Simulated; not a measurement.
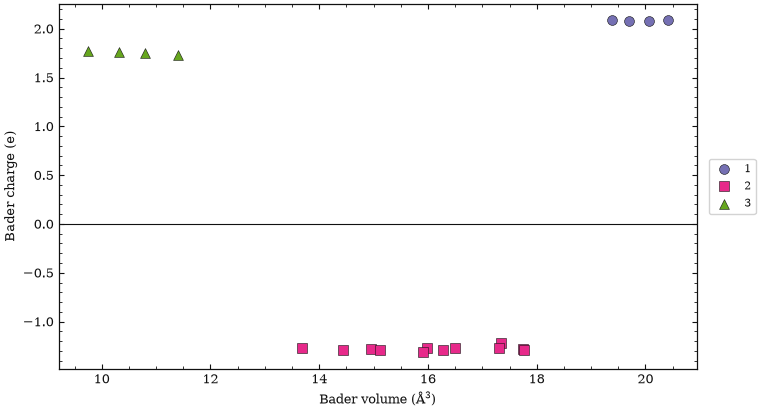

Bader charges of the atoms (positive: electrons lost), against the volumes of their basins.

The material is LaGaO₃ (amorphous cell), 20 atoms in the cell.

Level of theory: DFT PBE, scalar-relativistic, plane waves, PAW, no spin polarisation, 2×2×2 k mesh, 420 eV cutoff.

**Which number is which element?**

1 is La; 2 is O; 3 is Ga. The Bader charges are La +2.08 e, Ga +1.75 e and O from −1.31 to −1.22 e.

The PBE single point behind this (20 atoms in its input) took 32 s of wall time on 8 threads of Arm Neoverse V1, with a peak memory of 2.2 GiB. The host was shared, and the program was a development build.
